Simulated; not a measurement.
The structure in question:

```
Ti N
1.0
     4.24680    0.00000    0.00000
     0.00000    4.24680    0.00000
     0.00000    0.00000    4.24680
Ti N
4 4
Direct
  0.00000 0.00000 0.00000
  0.00000 0.50000 0.50000
  0.50000 0.00000 0.50000
  0.50000 0.50000 0.00000
  0.00000 0.50000 0.00000
  0.00000 0.00000 0.50000
  0.50000 0.50000 0.50000
  0.50000 0.00000 0.00000
```

> Work out the structure from the coordinates.

The material is TiN. Space group: Fm-3m (No. 225). Lattice: face-centred cubic. Prototype: rock salt (NaCl type). Cell content 4 Ti, 4 N; Z = 4. Ti is linked to six N in an octahedral arrangement at 2.12 Å. The neighbours of N are six Ti in an octahedral arrangement at 2.12 Å. Some metal-metal contacts may not be counted. The bonds build a three-dimensional framework.

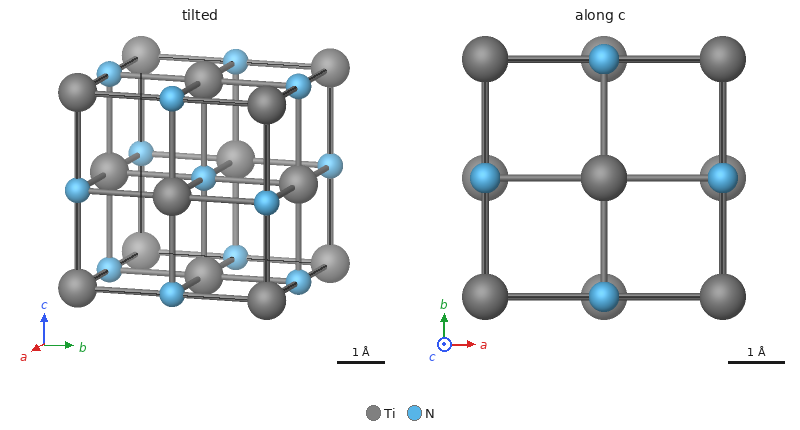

Figure: ball-and-stick view slightly off an axis and along the c axis. The outline marks the conventional unit cell.

It derives from a structure listed in the Materials Project. Earlier steps of the study may have refined or changed the cell and positions. The program was used for an electronic-structure calculation on it.

A run of the PBE single point behind this (4 atoms in its input) took 9.2 s of wall time on one thread of Intel Xeon 6975P-C (Granite Rapids), with a peak memory of 0.53 GiB. Command: `dft run input.yaml --threads 1 --pin off --max-ram 2560MiB --backend cpu --events-out ev --progress --plain --runs-dir out`. The host was shared, and the program was a development build.
